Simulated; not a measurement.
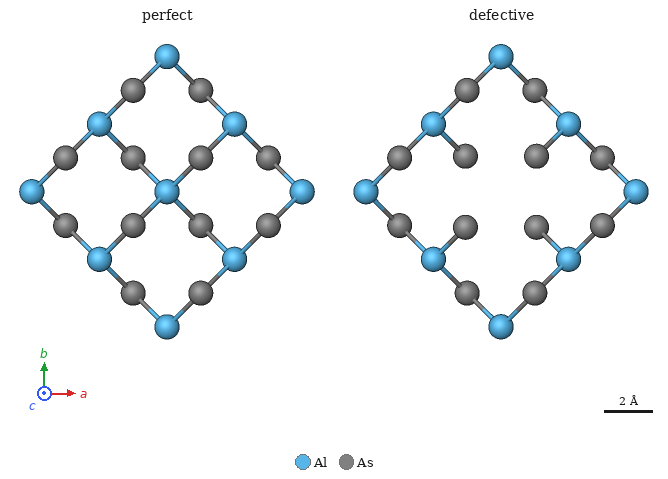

Left: perfect AlAs. Right: the same region with one point defect, after relaxing the atoms in a supercell of 54 sites. Style: ball-and-stick. Shown: the atoms within 6.0 Å of one point, in a slice 4.2 Å thick across the line of sight, along the c axis.

Level of theory: DFT PBE, scalar-relativistic, plane waves, PAW. Settings: plane-wave cutoff 420 eV; k-point mesh 1 × 1 × 1; occupations gaussian; smearing width 0.01 eV; collinear spin. The cell is small and the k-mesh coarse, so the numbers are rough. The axes drawn are those of the host's conventional cell.

What kind of defect was made?

An aluminium atom is taken out (a vacancy).

The charge state of the cell is 0.

How does the lattice respond?

Around the empty Al site the host had 4 As at 2.48 Å; after relaxation the nearest atoms are 4 As at 2.61 Å. Of the host's atoms, an arsenic atom moves furthest from its site, by 0.13 Å. The cell's net moment is 3.00 μB. Relaxing the atoms from the host's sites lowers the energy by 0.09 eV. At a tolerance of 0.02 Å the relaxed supercell has space group F-43m.

Wall times, where recorded: PBE single point (54 atoms), 14 s on 4 threads of Arm Neoverse N1; PBE relaxation (53 atoms), 43 s on 4 threads of virtual AMD Turin (Zen 5). This isn't a like-for-like benchmark. The machines were shared, and the program was a development build.
